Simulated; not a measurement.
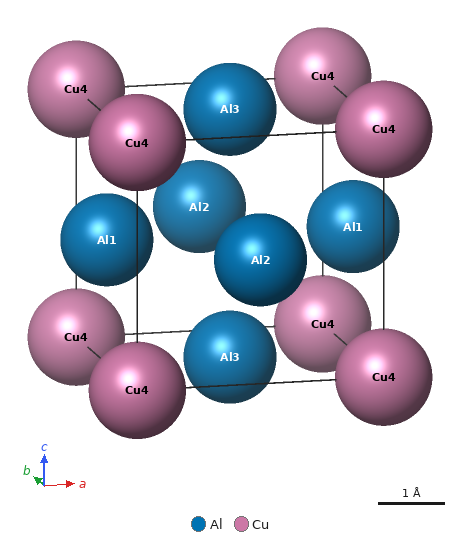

The starting point is a crystal of Al₃Cu (set up in Pm-3m). A spheres-only model of the cell of the calculation, seen slightly off an axis.

These are results of DFT r2SCAN, scalar-relativistic, plane waves, PAW, not measurements. Settings: plane-wave cutoff 500 eV; k-point mesh 12 × 12 × 12; occupations gaussian; smearing width 0.1 eV; no spin polarisation.

Change: All lengths are scaled by −1.0 % (volume −3.0 %), the atoms keeping their fractional coordinates. No relaxation follows.

What does the calculation give for the changed structure?

It costs 4.6 meV per atom. Pressure: 0.0 GPa before, 3.4 GPa after. All forces vanish by symmetry. Some distances before and after: Al–Cu 2.750 → 2.722 Å, Al–Al 2.750 → 2.722 Å. The space group stays Pm-3m (No. 221).

Timing: of two timed runs behind this (r2SCAN single point; inputs of 4 atoms), the shorter needed 27 s of wall time and the longer 2.2 min, on one thread of AMD EPYC 7571. The hosts were shared, so the times are rough. The program was a development build.
